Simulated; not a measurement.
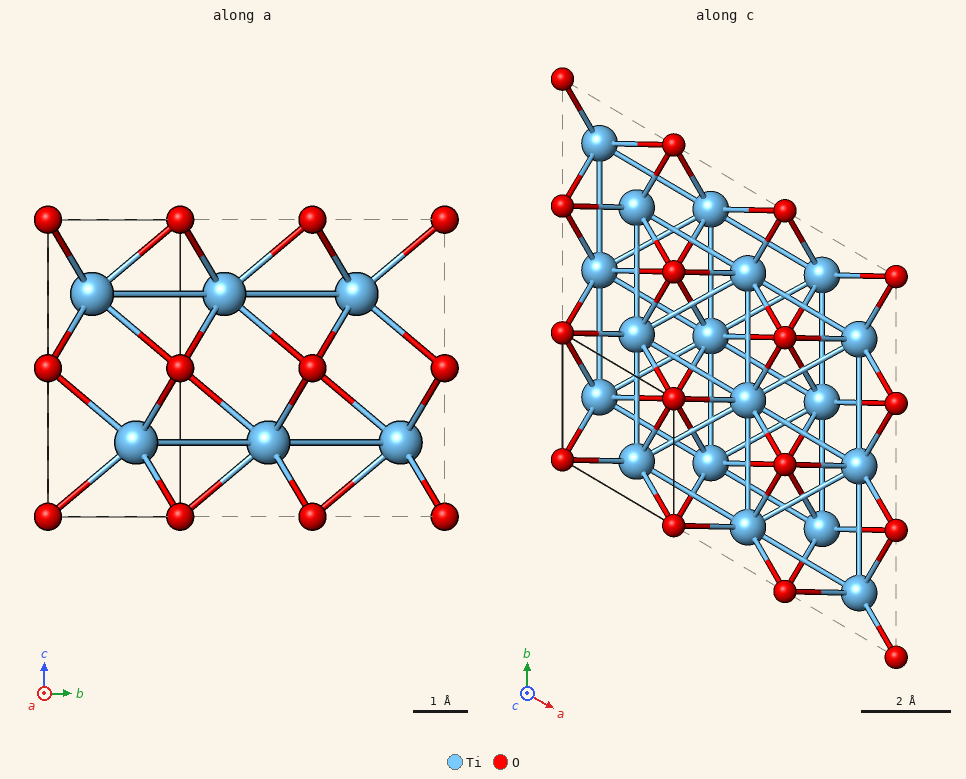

We look at a ball-and-stick model of the crystal along the a axis and along the c axis. A block of 3×3×1 cells is shown, with one simulation cell in solid outline.

The run was set up as follows:
```yaml
crystal:
  lattice:
    - [2.9350083178, 0.0, 0.0]
    - [-1.4675041589, 2.4797968425, 0.0]
    - [0.0, 0.0, 5.5705398661]
  atoms:
    - { symbol: Ti, position: [0.3333333333, 0.6666666667, 0.25] }
    - { symbol: Ti, position: [0.6666666667, 0.3333333333, 0.75] }
    - { symbol: O, position: [0.0, 0.0, 0.0] }
    - { symbol: O, position: [0.0, 0.0, 0.5] }
basis:
  ecutwfc: 500
kpoints:
  mp_grid: { grid: [12, 12, 6] }
hamiltonian:
  xc: r2scan
  hubbard: { sites: [{ species: Ti, l: d, u_eff: 4.0 }] }
scf:
  occupations: { method: gaussian, width: 0.03 }
output:
  forces: true
  stress: true
  eigenvalues: true
```
Run as:
```sh
dft run input.yaml --threads 1 --pin off --max-ram 2560MiB --backend cpu --events-out ev --progress --plain --runs-dir out
```

Theory: DFT r2SCAN+U, scalar-relativistic, plane waves, PAW. Numerical settings: plane-wave cutoff 500 eV, k-grid 12×12×6, Gaussian smearing of 0.03 eV, U_eff = 4.00 eV on Ti d, no spin polarisation.

### Is it conducting or gapped at this level?

No gap: in this calculation bands cross the Fermi level.

### What is the computed pressure?

The computed pressure is -4.9 GPa (stretched: it would shrink). The stress isn't hydrostatic: its largest component is 9.6 GPa in size.

It goes back to a structure listed in the Materials Project. The cell was then strained or its atoms displaced on purpose. It went into a calculation with the program.

At this level of theory the run's own cell isn't at rest (stretched, at -5 GPa), so its distances can differ from those at equilibrium, the more so the softer the solid.

Cost: the r2SCAN+U single point behind this (4 atoms in its input) needed 73 s of wall time on one thread of Intel Xeon at 2.5 GHz (Skylake/Cascade Lake), with a peak memory of 0.73 GiB. The host was shared with other jobs. The program was a development build.
